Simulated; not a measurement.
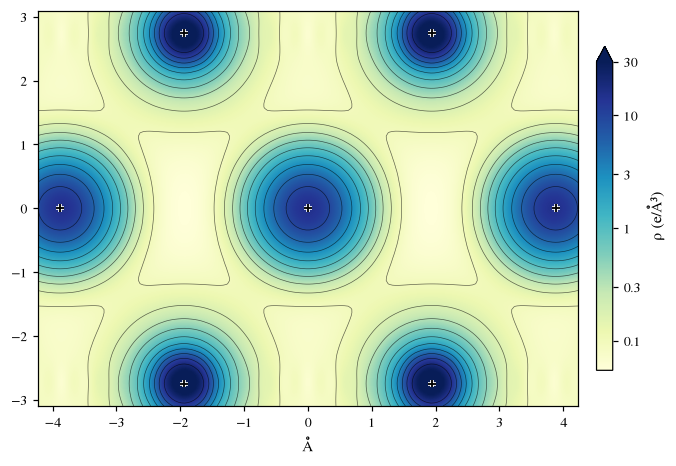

The valence pseudo-density on a plane through atoms (crosses mark nuclei in the plane).

Theory: DFT, LDA, PAW with the program's default frozen-core files, scalar-relativistic.

Candidates:
A. Cr, a = 2.76 Å, b = 2.76 Å, c = 4.48 Å, α = 90.00°, β = 90.00°, γ = 120.00°. Space group P6₃/mmc; computed pressure about −40 GPa in this cell; spin-polarised.
B. EuZn, a = 3.88 Å, b = 3.88 Å, c = 3.88 Å, α = 90.00°, β = 90.00°, γ = 90.00°. Space group Pm-3m; computed pressure about −10 GPa in this cell; computed without spin polarisation; no Hubbard U on the f states and no spin–orbit coupling.

Q: Which system is this?

A: Candidate B: EuZn on the (110) plane of the conventional cell, which holds Eu and Zn. Eu–Zn (3.36 Å): the density is about 0.1 e/Å³ at the midpoint.

Timing: of two timed runs behind this (inputs of 2 atoms), the shorter took 3.1 s of wall time and the longer 6.8 s, on one thread of Arm Neoverse V2. The hosts were shared, so the times are rough. The program was a development build.
